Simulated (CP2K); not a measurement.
## Single-point calculation of BaCu2S2

- system: BaCu2S2 (I4/mmm, 5 atoms in the cell)
- method: DFT, PBE, Gaussian and plane waves, basis DZVP-MOLOPT-SR-GTH, GTH potentials (CP2K 2026.2)

The structure derives from a Materials Project entry. The geometry comes from this level: r2SCAN (a point of a series of volumes). It belongs to a series of runs on one base structure; here: volume -12%.

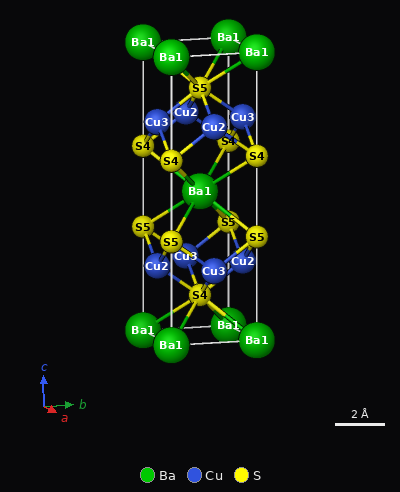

**Figure 1.** The input geometry (ball-and-stick view of the cell 2 times as large as that of the calculation, set on its symmetry axes, seen slightly off an axis; atoms are numbered from 1 in the order of the input). An atom can appear more than once, as a periodic image.

## Input
```
&GLOBAL
 PROJECT run
 RUN_TYPE ENERGY_FORCE
 PRINT_LEVEL LOW
&END GLOBAL
&FORCE_EVAL
 METHOD QS
 STRESS_TENSOR ANALYTICAL
 &DFT
  BASIS_SET_FILE_NAME BASIS_MOLOPT
  POTENTIAL_FILE_NAME GTH_POTENTIALS
  &QS
   EXTRAPOLATION USE_GUESS
  &END QS
  &MGRID
   CUTOFF 500
   REL_CUTOFF 50
  &END MGRID
  &XC
   &XC_FUNCTIONAL PBE
   &END XC_FUNCTIONAL
  &END XC
  &KPOINTS
   SCHEME MONKHORST-PACK 5 5 5
   SYMMETRY F
   FULL_GRID F
  &END KPOINTS
  &SCF
   ADDED_MOS 11
   EPS_SCF 1e-6
   MAX_SCF 80
   &DIAGONALIZATION
   &END DIAGONALIZATION
   &MIXING
    METHOD BROYDEN_MIXING
    ALPHA 0.3
   &END MIXING
   &SMEAR
    METHOD FERMI_DIRAC
    ELECTRONIC_TEMPERATURE [K] 232
   &END SMEAR
   &PRINT
    &ITERATION_INFO
    &END ITERATION_INFO
   &END PRINT
  &END SCF
 &END DFT
 &SUBSYS
  &CELL
   A 6.60506428 0.00000000 0.00000000
   B 4.50319064 4.83199216 0.00000000
   C -5.55412746 -2.41599608 2.63467365
  &END CELL
  &COORD
   SCALED
   Ba 0.00000000 0.00000000 -0.00000000
   Cu 0.75000000 0.25000000 0.50000000
   Cu 0.25000000 0.75000000 0.50000000
   S 0.64015733 0.64015733 0.00000000
   S 0.35984267 0.35984267 0.00000000
  &END COORD
  &KIND Ba
   BASIS_SET DZVP-MOLOPT-SR-GTH
   POTENTIAL GTH-PBE
  &END KIND
  &KIND Cu
   BASIS_SET DZVP-MOLOPT-SR-GTH
   POTENTIAL GTH-PBE
  &END KIND
  &KIND S
   BASIS_SET DZVP-MOLOPT-SR-GTH
   POTENTIAL GTH-PBE
  &END KIND
 &END SUBSYS
 &PRINT
  &STRESS_TENSOR
  &END STRESS_TENSOR
  &FORCES
  &END FORCES
 &END PRINT
&END FORCE_EVAL
```

Run on 2 threads of Arm Neoverse V2, 24 GiB of memory available, shared host.

Run as:
```bash
cp2k.psmp -i run.inp
```

## Log
```
k7r191

 CP2K| version string:                                       CP2K version 2026.2
 CP2K|            -lib tblite libvori libbqb
 CP2K| Input file name                                                   run.inp

 GLOBAL| Force Environment number                                              1
 GLOBAL| Cholesky decomposition library                                ScaLAPACK
 GLOBAL| Direct generalized diagonalization requested                          F
 GLOBAL| Matrix multiplication library                                 ScaLAPACK

 GENERATE|  Preliminary Number of Bonds generated:                             0
 GENERATE|  Achieved consistency in connectivity generation.

 *******************************************************************************
 *******************************************************************************
 **                                                                           **
 **     #####                         ##              ##                      **
 **    ##   ##            ##          ##              ##                      **
 **   ##     ##                       ##            ######                    **
 **   ##     ##  ##   ##  ##   #####  ##  ##   ####   ##    #####    #####    **
 **   ##     ##  ##   ##  ##  ##      ## ##   ##      ##   ##   ##  ##   ##   **
 **   ##  ## ##  ##   ##  ##  ##      ####     ###    ##   ######   ######    **
 **    ##  ###   ##   ##  ##  ##      ## ##      ##   ##   ##       ##        **
 **     #######   #####   ##   #####  ##  ##  ####    ##    #####   ##        **
 **           ##                                                    ##        **
 **                                                                           **
 **                                                ... make the atoms dance   **
 **                                                                           **
 **                      J. Chem. Phys. 152, 194103 (2020)                    **
 **                                                                           **
 *******************************************************************************

 TOTAL NUMBERS AND MAXIMUM NUMBERS

  Total number of            - Atomic kinds:                                   3
                             - Atoms:                                          5
                             - Shell sets:                                     5
                             - Shells:                                        30
                             - Primitive Cartesian functions:                 26
                             - Cartesian basis functions:                    103
                             - Spherical basis functions:                     90

  Maximum angular momentum of- Orbital basis functions:                        3
                             - Local part of the GTH pseudopotential:          2
                             - Non-local part of the GTH pseudopotential:      4

 SCF PARAMETERS         Density guess:                                    ATOMIC
                        --------------------------------------------------------
                        max_scf:                                              80
                        max_scf_history:                                       0
                        max_diis:                                              4
                        --------------------------------------------------------
                        eps_scf:                                        1.00E-06
                        eps_scf_history:                                0.00E+00
                        eps_diis:                                       1.00E-01
                        eps_eigval:                                     1.00E-05
                        --------------------------------------------------------
                        level_shift [a.u.]:                             0.000000
                        added MOs                                        11    0
                        --------------------------------------------------------
                        Mixing method:                            BROYDEN_MIXING
                                                charge density mixing in g-space
                        --------------------------------------------------------
                        Smear method:                                FERMI_DIRAC
                        Electronic temperature [K]:                        232.0
                        Electronic temperature [a.u.]:                  7.35E-04
                        Accuracy threshold:                             1.00E-10
                        --------------------------------------------------------
                        No outer SCF

 Extrapolation method: initial_guess

 Number of electrons:                                                         44
 Number of occupied orbitals:                                                 22
 Number of molecular orbitals:                                                33

 Number of orbital functions:                                                 90
 Number of independent orbital functions:                                     90

 SCF WAVEFUNCTION OPTIMIZATION

  ------------------------------------------------------------------------------
     1 NoMix/Diag. 0.30E+00    2.5     0.71470137      -142.9625132171 -1.43E+02
     2 Broy./Diag. 0.30E+00    4.0     0.94349069      -144.8823068752 -1.92E+00
     3 Broy./Diag. 0.30E+00    4.0     0.08715117      -140.7895918082  4.09E+00
     4 Broy./Diag. 0.30E+00    4.0     0.10568308      -141.9496176024 -1.16E+00
     5 Broy./Diag. 0.30E+00    4.0     0.05796558      -142.6270184234 -6.77E-01
     6 Broy./Diag. 0.30E+00    4.0     0.00555575      -142.2744408621  3.53E-01
     7 Broy./Diag. 0.30E+00    4.0     0.00166388      -142.2867953513 -1.24E-02
     8 Broy./Diag. 0.30E+00    4.0     0.00047446      -142.2875162267 -7.21E-04
     9 Broy./Diag. 0.30E+00    4.0     0.00042371      -142.2889183336 -1.40E-03
    10 Broy./Diag. 0.30E+00    4.0     0.00001571      -142.2891264732 -2.08E-04
    11 Broy./Diag. 0.30E+00    4.0     0.00002431      -142.2892134449 -8.70E-05
    12 Broy./Diag. 0.30E+00    4.0     0.00000331      -142.2891715609  4.19E-05
    13 Broy./Diag. 0.30E+00    4.0     0.00000131      -142.2891594766  1.21E-05
    14 Broy./Diag. 0.30E+00    4.0     0.00000036      -142.2891534038  6.07E-06

  *** SCF run converged in    14 steps ***

  Electronic density on regular grids:        -43.9999999672        0.0000000328
  Core density on regular grids:               43.9999999947       -0.0000000053
  Total charge density on r-space grids:        0.0000000275
  Total charge density g-space grids:           0.0000000275

  Overlap energy of the core charge distribution:               0.00000002226295
  Self energy of the core charge distribution:               -229.40442984825910
  Core Hamiltonian energy:                                     65.39037902204909
  Hartree energy:                                              45.86484412538703
  Exchange-correlation energy:                                -24.13994202945261
  Electronic entropic energy:                                  -0.00000469565844
  Fermi energy:                                                 0.33513937631568

  Total energy:                                              -142.28915340377807
  Total energy (extrapolated to T->0):                       -142.28915105594885

 ENERGY| Total FORCE_EVAL ( QS ) energy [hartree]           -142.289150959106564

 FORCES| Atomic forces [hartree/bohr]
 FORCES|   Atom     x               y               z               |f|
 FORCES|      1 -2.14159317E-07 -8.05038661E-08 -4.88274173E-08   2.33942733E-07
 FORCES|      2  9.07640429E-07 -2.05310661E-06  3.48987196E-07   2.27175042E-06
 FORCES|      3 -8.33978641E-07  1.97189189E-06 -7.70350666E-08   2.14238475E-06
 FORCES|      4 -1.69881985E-02 -7.39078815E-03  2.77214131E-06   1.85262690E-02
 FORCES|      5  1.69883390E-02  7.39094990E-03 -2.99523636E-06   1.85264625E-02
 FORCES| Sum     4.96181013E-11  2.90231606E-11  2.96607716E-11
 FORCES| Total atomic force                                       6.46843196E-11

 STRESS| Analytical stress tensor [bar]
 STRESS|                        x                   y                   z
 STRESS|      x        1.57160456205E+05  -7.32919667977E+03  -6.41241456263E+01
 STRESS|      y       -7.32919667977E+03   1.70826309646E+05  -2.78839854207E+01
 STRESS|      z       -6.41241456263E+01  -2.78839854207E+01   1.74001655011E+05
 STRESS| 1/3 Trace                                             1.67329473621E+05
 STRESS| Determinant                                           4.66209920451E+15

 STRESS| Eigenvectors and eigenvalues of the analytical stress tensor [bar]
 STRESS|                        1                   2                   3
 STRESS| Eigenvalues   1.53972858793E+05   1.74001899130E+05   1.74013662939E+05
 STRESS|      x           0.917030331719     -0.003120542372     -0.398805256888
 STRESS|      y           0.398802184575     -0.001578524601      0.917035618631
 STRESS|      z           0.003491172414      0.999993885219      0.000203075824
```

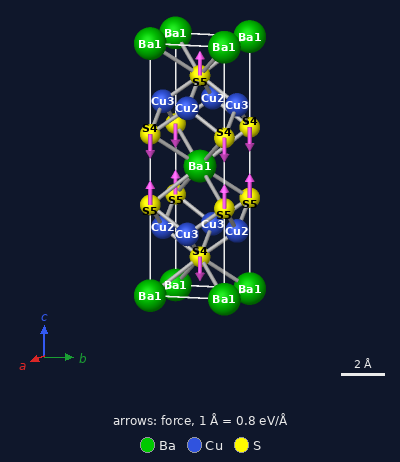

**Figure 2.** Forces on the atoms as pink arrows (ball-and-stick view of the cell 2 times as large as that of the calculation, set on its symmetry axes, seen slightly off an axis; atoms are numbered from 1 in the order of the input). The largest act on S4, S5 (0.95 eV/Å). The geometry is not a stationary point of this energy.

## Summary

| quantity | value |
| --- | --- |
| outcome | converged |
| space group (tolerance 0.01 Å) | I4/mmm (139) |
| free energy | −3871.8850 eV |
| pressure | 16.73 GPa |
| largest force (length of the vector) | 0.953 eV/Å |
| wall time | 64 s (CPU time 2 min) |
| peak memory | 0.71 GiB |

## Remarks

The cell is under a pressure of 16.7 GPa at this level, so it is not at its volume of zero pressure.
